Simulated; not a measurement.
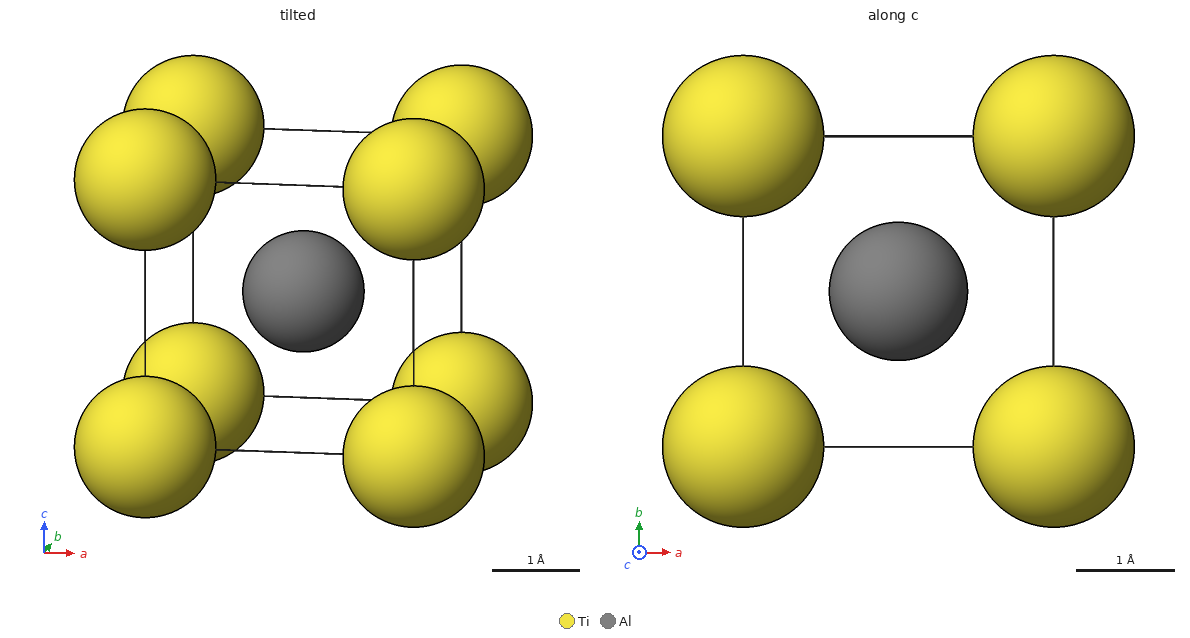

The structure above is drawn in spheres-only style and viewed slightly off an axis and along the c axis. The lines enclose the conventional unit cell; boundary atoms appear with their images.

TiAl, space group Pm-3m (No. 221), a = 3.17 Å, b = 3.17 Å, c = 3.17 Å, α = 90.00°, β = 90.00°, γ = 90.00°.

The calculation used DFT r2SCAN, scalar-relativistic, plane waves, PAW, with E_cut = 500 eV, k-points about 0.10 Å⁻¹ apart, Gaussian smearing of 0.15 eV, no spin polarisation.

> How large a gap does the method give, if there is one?

No gap: in this calculation bands cross the Fermi level.

> Under what pressure is the structure?

The computed pressure is 0.1 GPa, close to zero.

The initial geometry was a structure listed in the Materials Project. Earlier steps of the study may have refined or changed the cell and positions. The program was used for an electronic-structure calculation on it.

The r2SCAN single point behind this (6 atoms in its input) took 64 s (wall time) on 2 threads of Intel Xeon Platinum 8259CL (Skylake/Cascade Lake), with a peak memory of 0.96 GiB. The host was shared, and the program was a development build.
